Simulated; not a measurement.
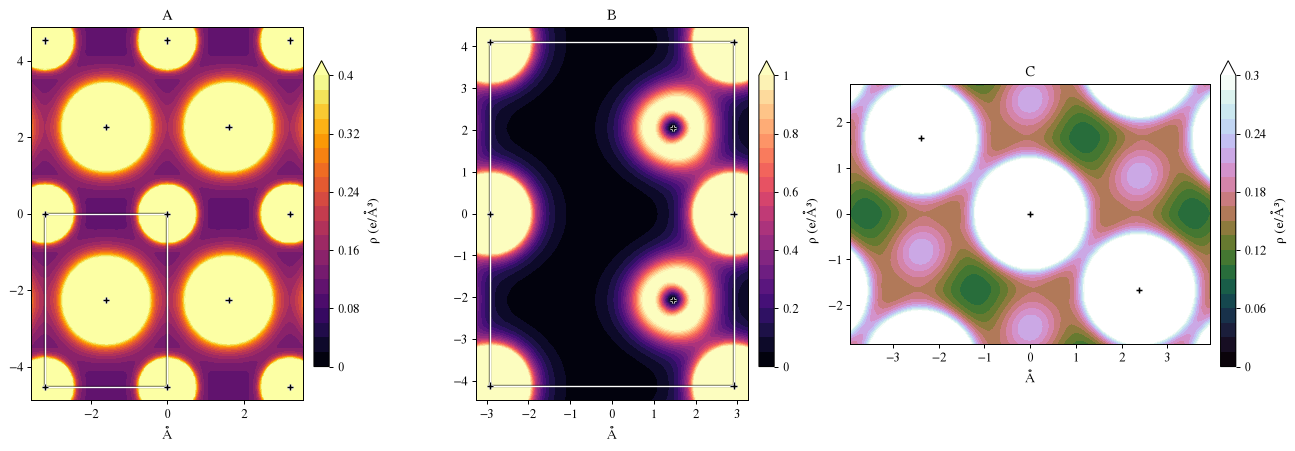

The valence electron density of 3 systems, each on a plane through atoms (crosses mark nuclei in the plane).

The calculation used DFT, PBEsol, PAW with the program's default frozen-core files, scalar-relativistic.

System 1: HgS, the (110) plane of the conventional cell. Space group F-43m.

System 2: Ag, the (110) plane of the conventional cell. Space group R-3m; changed on purpose from its base cell (equal xy, yz and zx shear strains of +1 %, PAW files); computed pressure about −3 GPa in this cell; computed without spin polarisation.

```
Ag
1.0
     2.03288    0.00000   -2.03288
    -2.03288    2.03288    0.00000
     4.12706    4.12706    4.12706
Ag
3
Direct
  0.00000 0.00000 0.00000
  0.66667 0.33333 0.33333
  0.33333 0.66667 0.66667
```

System 3: MgPd, the (101̄) plane of the conventional cell. Space group Pm-3m; computed pressure about −5 GPa in this cell.

Q: Match each panel to its system.

A: Panel A is system 3, MgPd: the plane holds Mg and Pd. Mg–Pd (2.77 Å): the density is about 0.21 e/Å³ at the midpoint. Panel B is system 1, HgS: the plane holds Hg and S. Hg–S (2.52 Å): ρ is about 0.49 e/Å³ halfway. Panel C is system 2, Ag: the plane holds Ag. Ag–Ag (2.90 Å): ρ is about 0.21 e/Å³ halfway.

Timing: 3 timed runs behind this took 3.6 to 6.1 s of wall time each, on one thread of Arm Neoverse V2. Launch command: `dft run input.yaml --threads 1 --pin off --max-ram 3072MiB --backend cpu --events-out ev --progress --plain --runs-dir out`. The hosts were shared, so the times are rough. The program was a development build.
